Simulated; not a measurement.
# InAgS2: trial inputs

Aim: change settings of a sound input for InAgS2 at random, sound and unsound, see how each run ends, and step back from each failure until it runs.

Program: an electronic-structure code. Level of theory: DFT PBE, scalar-relativistic, plane waves, PAW for the reference; the trials change it, as their inputs show. These are calculated values, not measurements.

6 further runs of the same task are left out: 6 set aside as unsound or not needed.

### 1 The starting structure

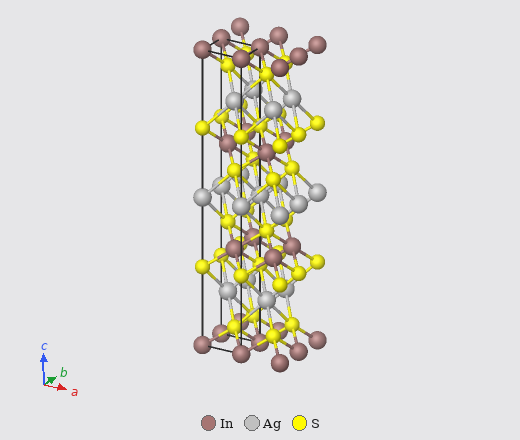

The starting structure, seen slightly off an axis (indium brown, silver light grey, sulfur yellow). 2×2×1 cells are drawn. Atoms on the faces are drawn again on the opposite ones. The cell drawn here is the conventional one.

Structure file:

```cif
data_structure
_symmetry_space_group_name_H-M 'R-3m:H'
_symmetry_Int_Tables_number 166
_cell_length_a 3.7599
_cell_length_b 3.7599
_cell_length_c 19.3643
_cell_angle_alpha 90.000
_cell_angle_beta 90.000
_cell_angle_gamma 120.000
_cell_volume 237.07
loop_
_atom_site_label
_atom_site_type_symbol
_atom_site_symmetry_multiplicity
_atom_site_Wyckoff_symbol
_atom_site_fract_x
_atom_site_fract_y
_atom_site_fract_z
_atom_site_occupancy
In1 In 3 a 0.00000 0.00000 0.00000 1
Ag1 Ag 3 b 0.33333 0.66667 0.16667 1
S1 S 6 c 0.66667 0.33333 0.06833 1
```

The structure comes from the Crystallography Open Database; it is used as listed.

### 2 The reference input

File input.yaml:

```yaml
crystal:
  lattice:
    - [1.8799455725, 1.0853870823, 6.4547556852]
    - [-1.8799455725, 1.0853870823, 6.4547556852]
    - [0.0, -2.1707741647, 6.4547556852]
  atoms:
    - { symbol: In, position: [0.0, 0.0, 0.0] }
    - { symbol: Ag, position: [0.5, 0.5, 0.5] }
    - { symbol: S, position: [0.735, 0.735, 0.735] }
    - { symbol: S, position: [0.265, 0.265, 0.265] }
basis:
  ecutwfc: 420
kpoints:
  mp_grid: { grid: [6, 6, 6] }
hamiltonian:
  xc: pbe
scf:
  occupations: { method: gaussian, width: 0.1 }
output:
  forces: true
  stress: true
  eigenvalues: true
```

It was run beforehand and gave: -3748.3801 eV/atom at zero smearing, pressure 7.19 GPa, largest force 1.900 eV/Å, gap on the mesh 0.65 eV, in 6 SCF cycles and 5.3 s.

Settings here are deliberately varied, not converged. Energies are extrapolated to zero smearing. Many trials also carry a cap on SCF cycles, which stays when other changes are undone.

### 3 Trial 1

File input.yaml:

```yaml
crystal:
  lattice:
    - [1.8799455725, 1.0853870823, 6.4547556852]
    - [-1.8799455725, 1.0853870823, 6.4547556852]
    - [0.0, -2.1707741647, 6.4547556852]
  atoms:
    - { symbol: In, position: [0.99, 0.951, 0.381] }
    - { symbol: Ag, position: [1.49, 1.451, 0.881] }
    - { symbol: S, position: [1.725, 1.686, 1.116] }
    - { symbol: S, position: [1.255, 1.216, 0.646] }
basis:
  ecutwfc: 420
kpoints:
  mp_grid: { grid: [5, 1, 1] }
hamiltonian:
  xc: pbe
scf:
  occupations: { method: gaussian, width: 0.1 }
output:
  forces: true
  stress: true
  eigenvalues: true
```

Command:

```bash
dft run input.yaml --threads 1 --pin off --max-ram 1331MiB --backend cpu --events-out ev --progress --plain --runs-dir out
```

The program printed, shortened:

```text
Warning: crystal.symmetry: narrowed to the stabiliser of the k-point mesh — unitary ops 12 → 4; excluded 8 operations that carry a point of the 5×1×1 mesh (shift [0, 0, 0]) off the mesh (the run samples exactly the mesh kpoints.mp_grid names, as under crystal.symmetry.detect: false, and [...]
Warning: RAYON_NUM_THREADS=1 ignored (pool sized by the plan → 1); use --threads N
[...]
Pseudopotentials: kind: paw
Pseudopotential: In, paw, valence charge 13, recommended cutoff 420 eV (normal), In.paw
Pseudopotential: Ag, paw, valence charge 19, recommended cutoff 420 eV (normal), Ag.paw
Pseudopotential: S, paw, valence charge 6, recommended cutoff 420 eV (normal), S.paw
Functional definition: PBE
[...]
Crystal: 4 atoms, lattice volume = 79.024 Å³
Basis set: ecut = 420 eV, 1539 PW (Γ), FFT grids on a1−a3, a2−a3, a3, exchange–correlation on 54×54×96 points (8 copies of the dense FFT grid, shifted against one another)
Bands: 27, of which v1, the nominal top of the filled ones, is band 22 counted from 1 (21 counted from 0)
Symmetry: 4 space group operations
k-points: 3 of 5
[...]
SCF iter   1: F=—  HF=-14990.660693 eV  |F-HF|=—  |Δ(HF+E_count)|=         —  Δρ=2.43e-2  dr2=3.91e-1  ethr=1.77e-3  ⟨swp⟩=5.7  Hψ=332  notcnv=0
[...]
SCF iter   8: F=-14990.594123 eV  HF=-14990.594123 eV  |F-HF|=7.19e-9  |Δ(HF+E_count)|=   3.84e-7  Δρ=3.80e-6  dr2=1.10e-8  ethr=2.27e-10  ⟨swp⟩=5.7  Hψ=341  notcnv=0
[...]
SCF converged after 8 iterations
Free energy (F): -14990.594123 eV
[...]
E sigma→0 (E₀):  -14990.594123 eV
Fermi energy:    10.117767 eV
[...]
--- Forces (eV/Å), atoms counted from 1 ---
  atom   1  In     0.00000000     0.00000000    -0.00000000
  atom   2  Ag     0.00000000     0.00000000    -0.00000000
  atom   3  S     -0.53453896    -0.30861621     1.90328104
  atom   4  S      0.53453896     0.30861621    -1.90328104
[...]
--- Stress (GPa, compression-positive) ---
       11.768784      -3.832847      -2.315646
       -3.832847      16.194574      -1.336939
       -2.315646      -1.336939       6.190642
  P = ⅓ Tr σ = 11.3847 GPa (113.847 kbar)
--- Band table (eV) ---
  k-point 0: bands = ["-80.6928", "-44.2546", "-44.2154", "-44.1457", "-4.8455", "-4.8030", "-4.7655", "-4.6665", "-4.5697", "-3.9315", "-2.2358", "4.1800", "6.4551", "6.4761", "6.7134", "6.8812", "6.8935", "8.5287", "8.6971", "8.7053", "9.4206", "9.5832", "10.6523", "12.9974", "14.9804", [...]
[...]
```

Run time: 1.6 s. Hardware: 1 thread of an Arm CPU, shared host; peak memory 0.3 GiB.

The run converges in 8 SCF iterations on 3 irreducible k-points: energy 732 meV per atom above the reference, pressure 11.38 GPa, largest force 2.001 eV/Å, gap between the k-points 1.07 eV. It warns that the mesh lowers the symmetry.

### 4 Trial 2

input.yaml: that of step 2 with these lines changed.

```diff
@@ -10,10 +10,13 @@
     - { symbol: S, position: [0.265, 0.265, 0.265] }
-basis:
-  ecutwfc: 420
+basis: {}
 kpoints:
-  mp_grid: { grid: [6, 6, 6] }
+  mp_grid: { kspacing: 0.52 }
 hamiltonian:
-  xc: pbe
+  xc: pw92
+  hubbard:
+    sites: [{ species: In, l: d, u_eff: 4.0 }]
+    projectors: ortho-atomic
 scf:
   occupations: { method: gaussian, width: 0.1 }
+  n_extra_bands: 2
 output:
```

Command:

```bash
dft run input.yaml --threads 1 --pin off --max-ram 1331MiB --backend cpu --events-out ev --progress --plain --runs-dir out
```

The program printed, shortened:

```text
Warning: RAYON_NUM_THREADS=1 ignored (pool sized by the plan → 1); use --threads N
[...]
scf.n_extra_bands = 2 over 22 filled bands (N_el = 44.0): the run solves 24 bands
[...]
Pseudopotentials: kind: paw
Pseudopotential: In, paw, valence charge 13, recommended cutoff 420 eV (normal), In.paw
Pseudopotential: Ag, paw, valence charge 19, recommended cutoff 420 eV (normal), Ag.paw
Pseudopotential: S, paw, valence charge 6, recommended cutoff 420 eV (normal), S.paw
Functional definition: SPW92
[...]
Crystal: 4 atoms, lattice volume = 79.024 Å³
Basis set: ecut = 420 eV, 1539 PW (Γ), FFT grids on a1−a3, a2−a3, a3
Bands: 24, of which v1, the nominal top of the filled ones, is band 22 counted from 1 (21 counted from 0)
Symmetry: 12 space group operations
Space group: R-3m (ITA 166), of the structure as read, at distance tolerance 4.3e-5 Å
k-points: 13 of 64
[...]
SCF iter   1: F=—  HF=-14655.517416 eV  |F-HF|=—  |Δ(HF+E_count)|=         —  Δρ=2.71e-2  dr2=6.49e-1  ethr=1.46e-3  ⟨swp⟩=1.0  Hψ=1632  notcnv=0
[...]
SCF iter   8: F=-14655.341649 eV  HF=-14655.341649 eV  |F-HF|=6.14e-9  |Δ(HF+E_count)|=   2.46e-9  Δρ=3.97e-6  dr2=8.32e-9  ethr=2.27e-10  ⟨swp⟩=4.5  Hψ=1258  notcnv=0
[...]
SCF converged after 8 iterations
Free energy (F): -14655.341649 eV
[...]
E sigma→0 (E₀):  -14655.341643 eV
Entropy (-TS):   -0.000013 eV (-0.003 meV/atom)
Fermi energy:    9.714214 eV
[...]
--- Forces (eV/Å), atoms counted from 1 ---
  atom   1  In    -0.00000000     0.00000000    -0.00000000
  atom   2  Ag     0.00000000     0.00000000     0.00000000
  atom   3  S      0.00000000    -0.00000000     1.80633339
  atom   4  S      0.00000000     0.00000000    -1.80633339
[...]
--- Stress (GPa, compression-positive) ---
        0.670351       0.000000       0.000000
        0.000000       0.670351       0.000000
        0.000000       0.000000      -0.129082
  P = ⅓ Tr σ = 0.4039 GPa (4.039 kbar)
--- Band table (eV; the first three rows and the last of 13) ---
[... band rows left out ...]
[...]
Occupation matrices written to <dir>
```

It took 3.7 s on 1 thread of an Arm CPU, shared host; peak memory 0.33 GiB.

The run converges in 8 SCF iterations on 13 irreducible k-points: pressure 0.40 GPa, largest force 1.806 eV/Å, gap between the k-points 0.50 eV. Under a U the state reached may not be the lowest.

### 5 Trial 3

File input.yaml:

```yaml
crystal:
  lattice:
    - [1.6786955549, 0.9691953305, 5.7637677577]
    - [-1.6786955549, 0.9691953305, 5.7637677577]
    - [0.0, -1.9383906611, 5.7637677577]
  atoms:
    - { symbol: In, position: [0.0, 0.0, 0.0] }
    - { symbol: Ag, position: [0.5, 0.5, 0.5] }
    - { symbol: S, position: [0.735, 0.735, 0.735] }
    - { symbol: S, position: [0.265, 0.265, 0.265] }
basis:
  ecutwfc: 500
kpoints:
  mp_grid: { grid: [3, 3, 1] }
hamiltonian:
  xc: r2scan
  dispersion: d3bj
scf:
  occupations: { method: gaussian, width: 0.1 }
  max_iter: 20
output:
  forces: false
  stress: false
  eigenvalues: true
```

Command:

```bash
dft run input.yaml --threads 1 --pin off --max-ram 1331MiB --backend cpu --events-out ev --progress --plain --runs-dir out
```

The program printed:

```text
Warning: crystal.symmetry: narrowed to the stabiliser of the k-point mesh — unitary ops 12 → 4; excluded 8 operations that carry a point of the 3×3×1 mesh (shift [0, 0, 0]) off the mesh (the run samples exactly the mesh kpoints.mp_grid names, as under crystal.symmetry.detect: false, and its converged state has the mesh's symmetry, not the crystal's; ε∞, the Born charges and the force constants of a linear response (`dielectric:` by the response, `phonons.method: dfpt`) are averaged over those of the crystal's operations that the state keeps within a tolerance, where `mesh_tensors`, `unaveraged_element` or `gamma_mean_max_change_ev_ang2` stands beside them; a row that `dielectric.field_direction` solves alone is averaged likewise, with nothing beside; a Γ-centred mesh of equal divisions is mapped onto itself by every operation and keeps the whole group, as does a half-shifted one under kpoints.further_shifts: images)
Warning: the engine holds no damping parameters fitted to this dispersion correction and functional, so the run takes those fitted to r2scan beside the three-body term, which d3bj leaves out (hamiltonian.dispersion, under Limitations)
Warning: RAYON_NUM_THREADS=1 ignored (pool sized by the plan → 1); use --threads N
basis.fft_grid_basis auto: the FFT boxes are laid along the combinations [[1, 0, -1], [0, 1, -1], [0, 0, 1]] of the cell's own vectors, 3.357, 3.357 and 6.081 Å long. The dense box has 25×25×45 points. Along the cell's own vectors, as sized, it would have 45×45×45, 3.24 times as many. Of the 12 symmetry operations that the crystal satisfies within crystal.symmetry.tolerance (time reversal apart; of a slab, those that keep its plane) the dense box along the cell's own vectors carries 12, and the one as laid loses 8 of those. basis.fft_grid_basis: typed keeps the cell's own vectors: state it where this run's energies or levels are differenced outside the engine with another run's, or held beside a run that keeps those vectors.
Engine: dft, aarch64-unknown-linux-gnu
Pseudopotentials: kind: paw
Pseudopotential: In, paw, valence charge 13, recommended cutoff 500 eV (meta_gga), In.paw
Pseudopotential: Ag, paw, valence charge 19, recommended cutoff 500 eV (meta_gga), Ag.paw
Pseudopotential: S, paw, valence charge 6, recommended cutoff 500 eV (meta_gga), S.paw
Functional definition: r2SCAN
  parameter k0 = 0.174
  parameter k1 = 0.065
  parameter a1 = 4.9479
  exchange = r2scan_x(k0 = k0, k1 = k1, a1 = a1)
  correlation = r2scan_c
Crystal: 4 atoms, lattice volume = 56.265 Å³
Basis set: ecut = 500 eV, 1419 PW (Γ), FFT grids on a1−a3, a2−a3, a3, exchange–correlation on 100×100×180 points (64 copies of the dense FFT grid, shifted against one another)
Bands: 27, of which v1, the nominal top of the filled ones, is band 22 counted from 1 (21 counted from 0)
Symmetry: 4 space group operations
k-points: 4 of 9
Non-local potential: In, projectors of the file, l = 0: 2, l = 1: 2, l = 2: 2, l = 3: 2
Non-local potential: Ag, projectors of the file, l = 0: 3, l = 1: 2, l = 2: 2, l = 3: 1
Non-local potential: S, projectors of the file, l = 0: 2, l = 1: 2, l = 2: 2
PAW form: soft (Blöchl's): semilocal exchange-correlation on the pseudo side does not see the compensation charge
PAW frozen core: In, regenerated for the run's functional (the file was generated under x = pbe(κ = 0.804, μ = 0.2195149727645171), c = pbe(β = 0.06672455060314922))
PAW frozen core: Ag, regenerated for the run's functional (the file was generated under x = pbe(κ = 0.804, μ = 0.2195149727645171), c = pbe(β = 0.06672455060314922))
PAW frozen core: S, regenerated for the run's functional (the file was generated under x = pbe(κ = 0.804, μ = 0.2195149727645171), c = pbe(β = 0.06672455060314922))
PAW one-centre angular grid: In, 590 points (default); XC on 289 of its mesh's 2783 points in the sphere
PAW one-centre angular grid: Ag, 590 points (default); XC on 160 Gauss nodes
PAW one-centre angular grid: S, 302 points (default); XC on 160 Gauss nodes
Initial density: superposition of atomic densities (neutral atoms: chi_scale 0, normalization atom), corrected by the library's trained network
Initial wavefunctions: pseudopotential atomic-orbital guess
Functional: x = r2scan, c = r2scan; τ floored in thin density (d = 2e-4 eV/Å³)
SCF iter   1: F=—  HF=-15025.297363 eV  |F-HF|=—  |Δ(HF+E_count)|=         —  Δρ=1.17e-2  dr2=5.36e-2  dr2_τ=9.46e-2  ethr=1.77e-3  ⟨swp⟩=6.2  Hψ=499  notcnv=0
preconditioner: auto → Resta (q_TF=auto, 2.619 Å⁻¹)  ε∞=5.3  [insulator: Δε(μ)=2.264 eV  Ē_g=14.398 eV  σ=0.100 eV  W_gap=1.00  n_scr=22 (ndim 8)  ℏωp=29.7 eV  f_vac=0.000  D(μ)=0.00/eV (n_scr^D=0)  ε∞_Penn≈5.3]
SCF iter   2: F=—  HF=-15025.426436 eV  |F-HF|=—  |Δ(HF+E_count)|=   1.29e-1  Δρ=7.05e-3  dr2=1.91e-2  dr2_τ=8.53e-4  ethr=1.22e-4  ⟨swp⟩=2.0  Hψ=223  notcnv=0  defer=4
SCF iter   3: F=—  HF=-15025.427675 eV  |F-HF|=—  |Δ(HF+E_count)|=   1.24e-3  Δρ=1.71e-3  dr2=1.65e-3  dr2_τ=1.87e-4  ethr=4.35e-5  ⟨swp⟩=2.2  Hψ=161  notcnv=0
automatic band count: iteration 3 solves 26 bands in place of 27: the levels show a gap, and the empty bands left out lie too high to hold charge; the band table lists the bands solved (type scf.n_extra_bands for more)
SCF iter   4: F=—  HF=-15025.427501 eV  |F-HF|=—  |Δ(HF+E_count)|=   1.74e-4  Δρ=4.84e-4  dr2=7.98e-5  dr2_τ=7.13e-6  ethr=3.75e-6  ⟨swp⟩=2.2  Hψ=186  notcnv=0
SCF iter   5: F=—  HF=-15025.427537 eV  |F-HF|=—  |Δ(HF+E_count)|=   3.58e-5  Δρ=1.56e-4  dr2=1.07e-5  dr2_τ=5.72e-7  ethr=1.81e-7  ⟨swp⟩=2.0  Hψ=161  notcnv=0
SCF iter   6: F=—  HF=-15025.427541 eV  |F-HF|=—  |Δ(HF+E_count)|=   3.76e-6  Δρ=3.13e-5  dr2=4.96e-7  dr2_τ=2.96e-8  ethr=2.44e-8  ⟨swp⟩=2.2  Hψ=162  notcnv=0
SCF iter   7: F=-15025.427541 eV  HF=-15025.427541 eV  |F-HF|=7.67e-9  |Δ(HF+E_count)|=   1.58e-7  Δρ=7.77e-6  dr2=2.05e-8  dr2_τ=1.72e-9  ethr=2.27e-10  ⟨swp⟩=4.5  Hψ=327  notcnv=0
SCF 1 converged in 7 iterations: F = -15025.427541 eV  dr2 = 2.05e-8
SCF converged after 7 iterations
Free energy (F): -15025.427541 eV
Harris-Foulkes:  -15025.427541 eV  (|F-HF|=7.67e-9)
Internal energy: -15025.427541 eV  (E = F + TS)
E sigma→0 (E₀):  -15025.427541 eV
Fermi energy:    17.059430 eV
--- Per-component energies (eV) ---
  E_band       = -129.439518
  E_kinetic    = 1022.422347
  E_local      = -3548.696375  (includes V_loc(G=0)·N_el)
  E_nonlocal   = 514.447424
  E_hartree    = 1590.962567
  E_xc         = -575.308337
  E_vxc        = -575.004960  (∫ρ·V_xc dr)
  E_paw        = -9332.784309  (= ΣΔE_a)
  E_vpaw       = -759.507624  (= ΣTr[D̂ρ^β])
  E_aug_tail   = 0.000065  (compensation charges beyond the density's cutoff)
  E_vtau       = 34.977488  (kinetic-family band-sum trace: ∫τ·v_τ [+ j·A + Jᵃ·Aᵃ] dr)
  E_ewald      = -4695.664415
  E_disp       = -1.043209  (pairwise vdW)
  E_core_change = 0.236702  (= ΣΔE_core)
  E_smearing   = -0.000000  (= −TS)
  E_closure    = 0.000000  (closes the sum)
  Σ components = -15025.427541   (vs F -15025.427541, Δ=0.00e0)
--- Band table (eV) ---
  k-point 0: bands = ["-77.8709", "-40.5889", "-40.5309", "-40.4875", "-1.8813", "0.0134", "0.0150", "0.5154", "0.6600", "0.6606", "1.4014", "8.0039", "11.0758", "11.0891", "11.6821", "11.9087", "11.9214", "13.9259", "13.9376", "13.9378", "15.9204", "15.9299", "19.4680", "19.8498", "21.5273", "21.5443"]
  k-point 1: bands = ["-77.8701", "-40.5869", "-40.5385", "-40.4996", "-1.3158", "-0.0969", "0.1934", "0.4607", "0.7432", "0.7808", "3.4846", "8.3175", "9.1596", "10.2201", "10.4382", "11.5873", "11.7187", "12.2167", "13.0070", "13.4945", "14.8158", "15.2690", "18.9476", "21.0805", "22.2068", "23.1527"]
  k-point 2: bands = ["-77.8701", "-40.5869", "-40.5465", "-40.4916", "-1.3100", "-0.1065", "0.1904", "0.4762", "0.7469", "0.7808", "3.4344", "8.3461", "9.0242", "10.4314", "10.7482", "11.5623", "11.8227", "12.0030", "12.7307", "12.8229", "15.8125", "15.8789", "18.1915", "20.1830", "22.1804", "23.0800"]
  k-point 3: bands = ["-77.8696", "-40.5859", "-40.5456", "-40.5023", "-0.9762", "-0.9739", "0.5617", "0.5692", "0.7585", "3.1823", "3.1971", "7.0140", "8.9676", "9.2876", "9.5644", "11.2426", "12.0347", "12.0383", "12.8675", "12.9783", "14.4307", "15.0024", "19.8279", "21.2451", "22.2799", "23.5870"]
```

Wall time 3.4 s (1 thread of an Arm CPU, shared host); peak memory 0.36 GiB.

The run converges in 7 SCF iterations on 4 irreducible k-points: gap between the k-points 2.26 eV. It warns that the dispersion damping parameters are borrowed; that the mesh lowers the symmetry.

### 6 Trial 4

input.yaml: that of step 2 with these lines changed.

```diff
@@ -11,9 +11,11 @@
 basis:
-  ecutwfc: 420
+  ecutwfc: 500
 kpoints:
-  mp_grid: { grid: [6, 6, 6] }
+  mp_grid: { grid: [3, 3, 3] }
 hamiltonian:
-  xc: pbe
+  xc: r2scan
 scf:
-  occupations: { method: gaussian, width: 0.1 }
+  occupations: { method: methfessel_paxton, width: 0.029 }
+  mixing: { algorithm: broyden }
+  max_iter: 51
 output:
```

Command:

```bash
dft run input.yaml --threads 1 --pin off --max-ram 1331MiB --backend cpu --events-out ev --progress --plain --runs-dir out
```

The program printed, shortened:

```text
[...]
SCF converged after 8 iterations
Stability not checked: this state was not tested for a lower state beside it, because cold or Methfessel-Paxton smearing, or corrected tetrahedra, fill the levels in a way that the test cannot read (fill_not_monotonic; see scf.lower_state_search)
Free energy (F): -15028.959912 eV
[...]
E sigma→0 (E₀):  -15028.959912 eV
Fermi energy:    10.104984 eV
Step filling:    the computed levels leave a gap of 1.6281 eV = 56.1 smearing widths at the electron count; against every level under it full and every level over it empty, smearing changes F+E_penalty+E_count by +0.00e0 meV and its σ→0 estimate by +0.00e0 meV
[...]
--- Forces (eV/Å), atoms counted from 1 ---
  atom   1  In    -0.00000000    -0.00000000     0.00000000
  atom   2  Ag     0.00000000     0.00000000     0.00000000
  atom   3  S      0.00000000    -0.00000000     1.72811280
  atom   4  S      0.00000000     0.00000000    -1.72811280
[...]
--- Stress (GPa, compression-positive) ---
        6.313098       0.000000       0.000000
        0.000000       6.313098       0.000000
        0.000000       0.000000       5.426709
  P = ⅓ Tr σ = 6.0176 GPa (60.176 kbar)
--- Band table (eV; the first three rows and the last of 6) ---
  k-point 0: bands = ["-83.3408", "-46.0268", "-46.0015", "-46.0015", "-5.3440", "-5.2429", "-5.2429", "-5.0299", "-5.0299", "-4.7121", "-3.1815", "3.8299", "6.1014", "6.1014", "6.4296", "6.5595", "6.5595", "8.1746", "8.1746", "8.2807", "9.0997", "9.0997", "10.9186", "13.2150", "15.2804", [...]
[...]
```

Run time: 6.3 s. Hardware: 1 thread of an Arm CPU, shared host; peak memory 0.5 GiB.

The run converges in 8 SCF iterations on 6 irreducible k-points: pressure 6.02 GPa, largest force 1.728 eV/Å, gap between the k-points 1.63 eV.

(Continued in part 2 of 2.)
